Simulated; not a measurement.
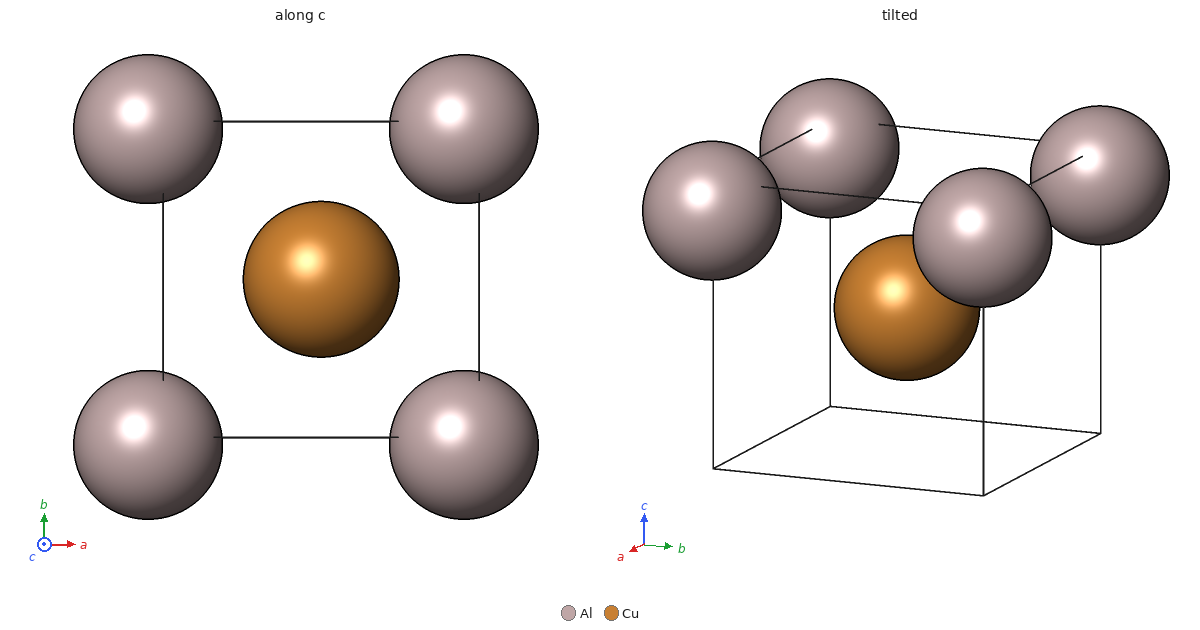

We look at a spheres-only model of the crystal along the c axis and slightly off an axis. Atoms at the boundary of the simulation cell (the box) are drawn once for each face, edge or corner they touch.

This input was run:
```yaml
crystal:
  lattice:
    - [2.997509, 0.0, 0.0]
    - [0.0, 2.997509, 0.0]
    - [0.0, 0.0, 2.997509]
  atoms:
    - { symbol: Al, position: [-0.0481900138, -0.0244469658, -0.1128336896] }
    - { symbol: Cu, position: [0.5, 0.5, 0.5] }
basis:
  ecutwfc: 420
kpoints:
  mp_grid: { grid: [12, 12, 12] }
hamiltonian:
  xc: pbesol
scf:
  occupations: { method: gaussian, width: 0.1 }
output:
  forces: true
  stress: true
  eigenvalues: true
```

Setup: unnamed code, DFT PBEsol, scalar-relativistic, plane waves, PAW; E_cut = 420 eV, the zone sampled with 12×12×12 points, Gaussian smearing of 0.1 eV, no spin polarisation.

Question: Does it come out as a metal, or with a gap?

Answer: No gap: in this calculation bands cross the Fermi level.

Question: Would the cell expand or shrink if it could?

Answer: The computed pressure is 1.5 GPa (compressed: it would expand). The stress isn't hydrostatic: its largest component is 5.2 GPa in size.

It goes back to a structure listed in the Materials Project. The cell was then strained or its atoms displaced on purpose. It was run through an electronic-structure code as a DFT input.

At this level of theory the cell isn't at rest (force components up to 1.4 eV/Å), so its distances can differ from those at equilibrium, the more so the softer the solid.

Run time: the PBEsol single point behind this (2 atoms in its input) needed 25 s of wall time on one thread (processor not recorded). The program was a development build.
